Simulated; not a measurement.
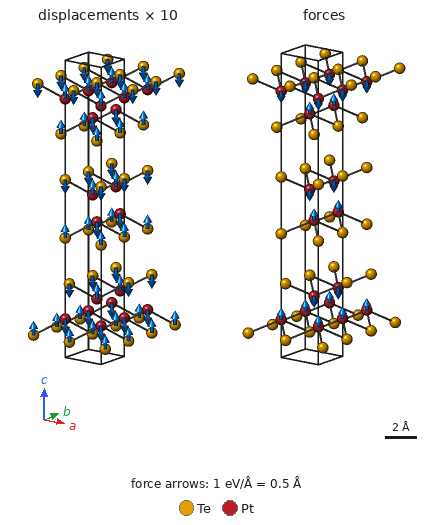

Left: a symmetric starting cell of TePt, with blue arrows for the displacements applied to it (without the part that the change of the cell carries along). Right: the displaced structure with the computed forces. Besides, the cell is strained by +2.3 % along c and +3.8 % across it (volume +10.3 %). The picture is a ball-and-stick view of the conventional cell (3 times the calculation's cell), repeated 1 × 2 × 1 with one cell outlined, seen slightly off an axis. Lengths and directions refer to the drawn axes.

All numbers below come from DFT PBEsol, scalar-relativistic, plane waves, PAW. Settings: plane-wave cutoff 420 eV; k-point mesh 12 × 12 × 12; occupations gaussian; smearing width 0.1 eV; no spin polarisation.

**How do the forces relate to the distortion?**

Atoms are displaced by up to 0.11 Å (root mean square over those that move 0.10 Å) relative to the cell. No relaxation follows. The starting cell wasn't computed here and needn't be at equilibrium, so the pressure needn't be due to the change alone. The pressure is −6.3 GPa (not all of it need come from the change, since the unchanged cell can be under pressure at this level too). The principal stresses (compression positive) are −4.7 GPa along c and −7.1 GPa across it. The largest forces, 1.6 eV/Å, act on 2 Pt atoms of the calculation's cell. The forces mostly point back along the displacements (cosine −0.86). The space group stays R-3m (No. 166).

Timing: the PBEsol single point behind this (4 atoms in its input) took 1.7 min on one thread (processor not recorded). The command was `dft run input.yaml --threads 1 --pin off --max-ram 1331MiB --backend cpu --events-out ev --progress --plain --runs-dir out`. The program was a development build.
